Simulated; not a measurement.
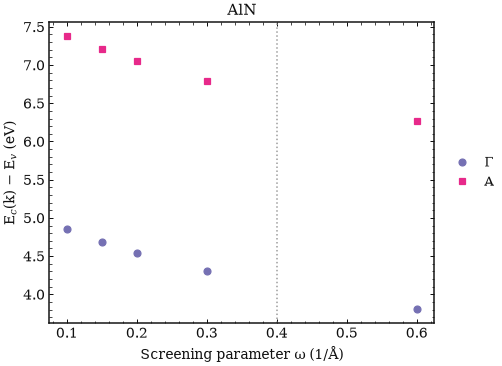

Lowest conduction level at each named k point, counted from the valence-band top at Γ. One run is left out (dotted line).

System: AlN, space group P6_3/mmc, 4 atoms in the cell; a = 3.312 Å, c = 4.188 Å (hexagonal axes). The screening parameter of a hybrid of HSE form with 25 % short-range exact exchange is varied; a larger ω cuts the exact exchange off at shorter range. Level of theory: built-in PAW, no spin polarisation, no spin-orbit coupling, 5×5×4 k mesh, 420 eV cutoff.

| screening | Γ (eV) | A (eV) |
| --- | --- | --- |
| ω = 0.1 Å⁻¹ | 4.85 | 7.38 |
| ω = 0.15 Å⁻¹ | 4.69 | 7.21 |
| ω = 0.2 Å⁻¹ | 4.54 | 7.05 |
| ω = 0.3 Å⁻¹ | 4.30 | 6.79 |
| ω = 0.6 Å⁻¹ | 3.81 | 6.26 |

Estimate the values at ω = 0.4 Å⁻¹.

Fits through the other points give 4.09 eV at Γ and 6.56 eV at A (parabolas). The run itself gives 4.11 and 6.57 eV, within 0.02 eV of the estimates.

Which of these conduction levels is lowest, and does that change?

The lowest is the one at Γ, over the whole range, so among these points the gap stays direct.

The k mesh is coarse, so the values aren't converged, least of all with exact exchange. The PAW data sets were made with another functional. The usual form of AlN is wurtzite.

Run times: 6 timed runs behind this (inputs of 4 atoms) needed 4.2 to 13 s of wall time each (median 4.3 s), on 2 threads of Intel Xeon 6975P-C (Granite Rapids) or Intel Xeon at 2.7 GHz. Launch command: `dft run input.yaml --threads 2 --pin off --max-ram 5632MiB --backend cpu --events-out ev --progress --plain --runs-dir out`. The hosts were shared, and the program was a development build.
